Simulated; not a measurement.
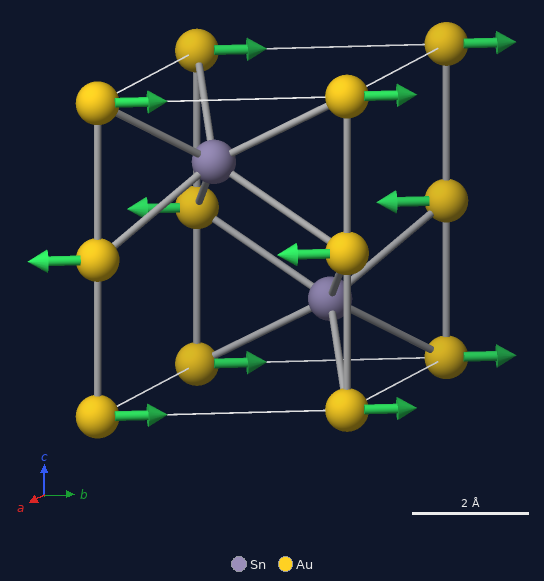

The lowest optical mode of a crystal of SnAu, space group P6₃/mmc (No. 194), at the zone centre. The green arrows give the relative displacements of the atoms. The picture is a ball-and-stick view of the cell of the calculation, seen slightly off an axis.

These are results of an electronic-structure code, DFT PBEsol, scalar-relativistic, plane waves, PAW, not measurements.

Input file:
```yaml
crystal:
  lattice:
    - [4.3339140698, 0.0, 0.0]
    - [-2.1669570349, 3.7532796823, 0.0]
    - [0.0, 0.0, 5.553874989]
  atoms:
    - { symbol: Sn, position: [0.3333333333, 0.6666666667, 0.25] }
    - { symbol: Sn, position: [0.6666666667, 0.3333333333, 0.75] }
    - { symbol: Au, position: [0.0, 0.0, 0.0] }
    - { symbol: Au, position: [0.0, 0.0, 0.5] }
basis:
  ecutwfc: 420
kpoints:
  mp_grid: { grid: [12, 12, 8] }
hamiltonian:
  xc: pbesol
scf:
  occupations: { method: fermi_dirac, width: 0.15 }
output:
  eigenvalues: true
phonons:
  method: dfpt
  eigenvectors: true
```

Launched with:
```bash
dft run input.yaml --threads 2 --pin off --max-ram 6144MiB --backend cpu --events-out ev --progress --plain --runs-dir out
```

The frequencies depend somewhat on the k-mesh and the smearing.

### Is the structure stable against all modes at this point?

Yes: this softest mode has a real frequency, and so have all others here. That speaks for this wave vector alone: the rest of the zone isn't judged here. This is the E₂u mode (doubly degenerate; one member of the set is drawn) at 54 cm⁻¹, the lowest optical level, silent by symmetry (neither infrared- nor Raman-active). The Sn atoms stay at rest; atoms of one kind move against one another, with no net shift of their sublattice.

Cost: the PBEsol phonon run behind this took 4.7 min on 2 threads of virtual AMD Turin (Zen 5), with a peak memory of 3.4 GiB. The host was shared with other jobs. The program was a development build.
